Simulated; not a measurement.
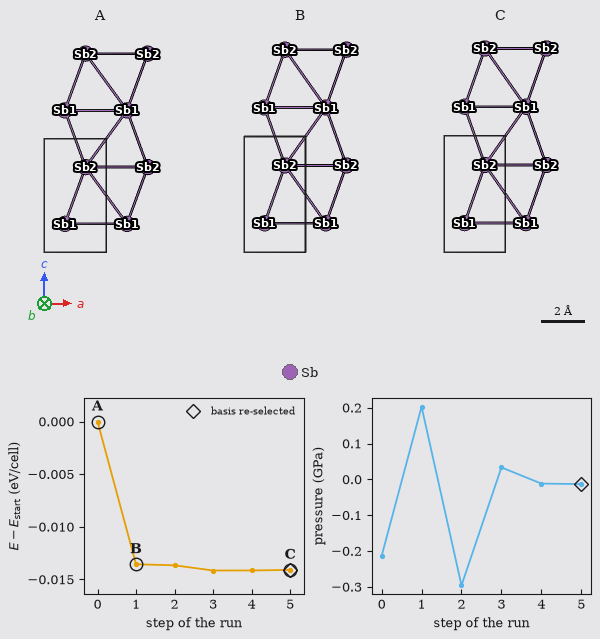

Frames of a relaxation of crystalline Sb (set up in P6_3/mmc), marked on the history of the run. Style: ball-and-stick. Shown: the cell of the calculation, repeated 2 × 1 × 2 with one cell outlined, along the b axis.

Computed with DFT PBEsol, scalar-relativistic, plane waves, PAW.

The input:
```yaml
crystal:
  lattice:
    - [3.3690001795, 0.0, 0.0]
    - [-1.6845000898, 2.9176397408, 0.0]
    - [0.0, 0.0, 5.33]
  atoms:
    - { symbol: Sb, position: [0.3333333333, 0.6666666667, 0.25] }
    - { symbol: Sb, position: [0.6666666667, 0.3333333333, 0.75] }
basis:
  ecutwfc: 420
kpoints:
  mp_grid: { grid: [12, 12, 8] }
hamiltonian:
  xc: pbesol
scf:
  occupations: { method: gaussian, width: 0.1 }
output:
  forces: true
  stress: true
  eigenvalues: true
relax:
  adjacent_minimum: "off"
  f_tol: 0.005
  max_steps: 80
  cell: { stress_tol: 0.05 }
```

Launched with:
```bash
dft run input.yaml --threads 1 --pin off --max-ram 2560MiB --backend cpu --events-out ev --progress --plain --runs-dir out
```

What happens along the run?

The atoms keep their places relative to the cell (all moves are under 0.005 Å). The drawn cell changes as follows: a = b 3.369 → 3.323 Å (−1.4 %), c 5.330 → 5.468 Å (+2.6 %); the volume changes by −0.2 %. Near-neighbour distances that change, for instance: Sb1–Sb1 3.369 → 3.323 Å, Sb1–Sb2 3.299 → 3.340 Å. The space group stays P6_3/mmc (No. 194). After 4 accepted moves (5 points after the start) the energy has fallen by 14.1 meV per cell of the calculation. All forces vanish by symmetry, so only the cell relaxes. Pressure: −0.21 GPa at the start and −0.01 GPa at the end. At 1 point the geometry stayed and the basis and grid were re-selected for the new cell (energy shift of 0.1 meV per cell of the calculation at most each time). The run took 21 s on 1 thread of Arm Neoverse V2, with other jobs on the host, peak memory 0.37 GiB. Energy changes below include the shifts from bases selected anew. From step 0 to 1: volume −0.6 %, energy −13.6 meV per cell of the calculation. From step 1 to 5: volume +0.3 %, energy −0.5 meV per cell of the calculation.

| step | E − E(0), meV/atom | pressure, GPa | volume, Å³/atom | note |
| --- | --- | --- | --- | --- |
| 0 | 0.00 | -0.21 | 26.196 |  |
| 1 | -6.78 | 0.20 | 26.049 |  |
| 2 | -6.83 | -0.30 | 26.251 |  |
| 3 | -7.07 | 0.03 | 26.120 |  |
| 4 | -7.07 | -0.01 | 26.136 |  |
| 5 | -7.05 | -0.01 | 26.136 | same geometry, new basis |
